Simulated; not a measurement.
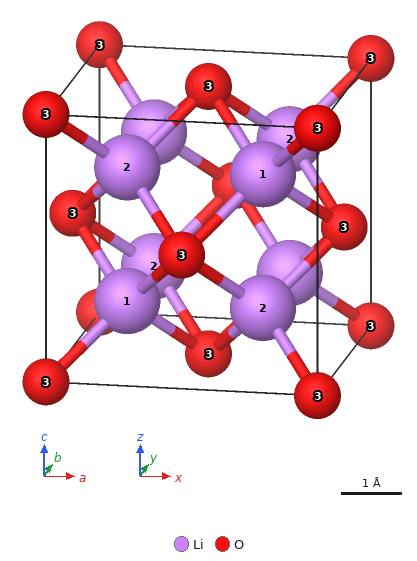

A scan of a crystal of Li2O (Fm-3m): the cell is strained equally along x and y and separately along z, with the atoms kept at their fractional coordinates. x, y and z are the Cartesian axes of the input. The picture shows the reference cell. A ball-and-stick model of the conventional cell (4 times the calculation's cell), seen slightly off an axis. Lengths and directions refer to the drawn axes.

The calculation used DFT r2SCAN, scalar-relativistic, plane waves, PAW. Settings: plane-wave cutoff 500 eV; k-point mesh 8 × 8 × 8; occupations gaussian; smearing width 0.05 eV; no spin polarisation. Energies (free energies at the smearing named) are counted from the cell as listed in its source, which wasn't relaxed.

Input file:
```yaml
crystal:
  lattice:
    - [0.0, 2.3095, 2.3095]
    - [2.3095, 0.0, 2.3095]
    - [2.3095, 2.3095, 0.0]
  atoms:
    - { symbol: Li, position: [0.25, 0.25, 0.25] }
    - { symbol: Li, position: [0.75, 0.75, 0.75] }
    - { symbol: O, position: [0.0, 0.0, 0.0] }
basis:
  ecutwfc: 500
kpoints:
  mp_grid: { grid: [8, 8, 8] }
hamiltonian:
  xc: r2scan
scf:
  occupations: { method: gaussian, width: 0.05 }
output:
  forces: true
  stress: true
  eigenvalues: true
```

Command:
```bash
dft run input.yaml --threads 1 --pin off --max-ram 2560MiB --backend cpu --events-out ev --progress --plain --runs-dir out
```

What energies does the calculation give on a grid with rows −0.030, −0.015, 0.000, 0.015, 0.030 and columns −0.030, −0.015, 0.000, 0.015, 0.030 (strain along x and y; strain along z)?

Rows: strain along x and y; columns: strain along z; values in meV/atom.

```tsv
	−0.030	−0.015	0.000	0.015	0.030
−0.030	6.5	3.5	3.2	5.5	10.2
−0.015	0.9	−1.4	−1.2	1.5	6.6
0.000	1.1	−0.7	0.0	3.1	8.4
0.015	6.5	5.2	6.3	9.6	15.2
0.030	16.8	15.9	17.2	20.8	26.5
```

In pairs of (strain along x and y; strain along z): the lowest computed point lies at (−0.015, −0.015) (−1.4 meV/atom), the highest at (0.030, 0.030) (26.5 meV/atom). The valley is tilted: raising the in-plane strain is made harder by raising the strain along z. Over the ranges scanned the energy rises more along the first axis, the in-plane strain. The pressure runs from −8.2 GPa at (0.030, 0.030) to 6.0 GPa at (−0.030, −0.030).

Run times: 25 of the runs behind this (r2SCAN single point; inputs of 3 atoms) took 1.4 to 3 s of wall time each (median 2.2 s), on one thread of Arm Neoverse V1. The hosts were shared, and the program was a development build.
